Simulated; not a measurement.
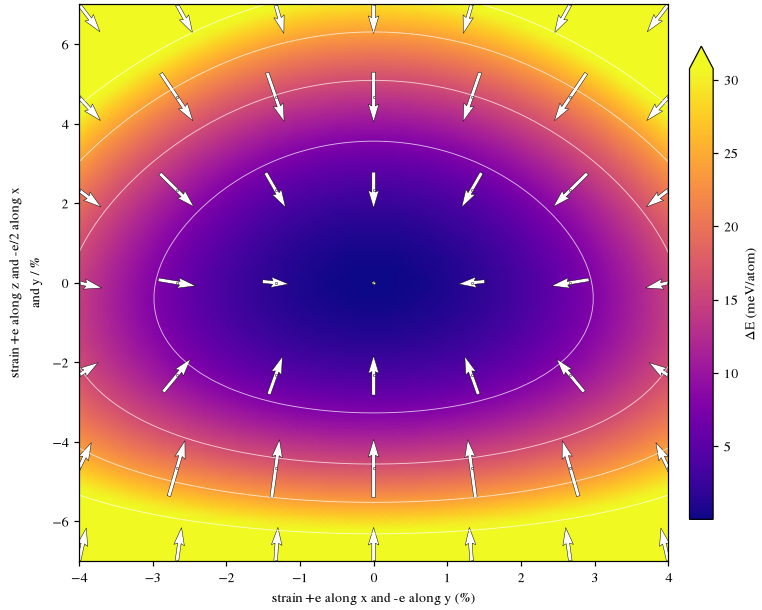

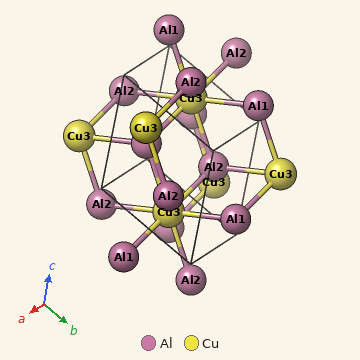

Energy landscape of Al₂Cu (Fm-3m, No. 225; 3 atoms in the cell). 
- The energy is mapped over two homogeneous strains.
- The first coordinate is: strain +e along x and -e along y; the second: strain +e along z and -e/2 along x and y.
- Nothing is relaxed (symmetry fixes all fractional coordinates).
- The grid has 7 × 7 points; 28 points were computed and 21 follow by symmetry.
- Points are written as (first, second).
- All energies are given in meV/atom relative to the lowest grid point.
- Method: DFT PBE, scalar-relativistic, plane waves, PAW. Settings: cutoff 520 eV, k-mesh 14×14×14, gaussian smearing 0.15 eV, no spin polarisation.

Drawn: a smooth colour map with a few white contour lines, dots at the grid points, arrows along the force (downhill), their lengths compressed, one colour for all values above the top of the scale. Between grid points the surface is interpolated. The second picture is the structure at the lowest point

**Summarise what can be read from the map.**

The lowest grid point is at (0.00 %, 0.00 %). It is the only kind of minimum in the scanned range. The highest grid point, (−4.00 %, 7.00 %), lies 51.5 meV/atom above the lowest. Round the minimum the two coordinates are nearly uncoupled.

The whole map (28 points run) took 13 min on 2 threads of Arm Neoverse N1, on a shared host.

PAW datasets: the set soft_1.
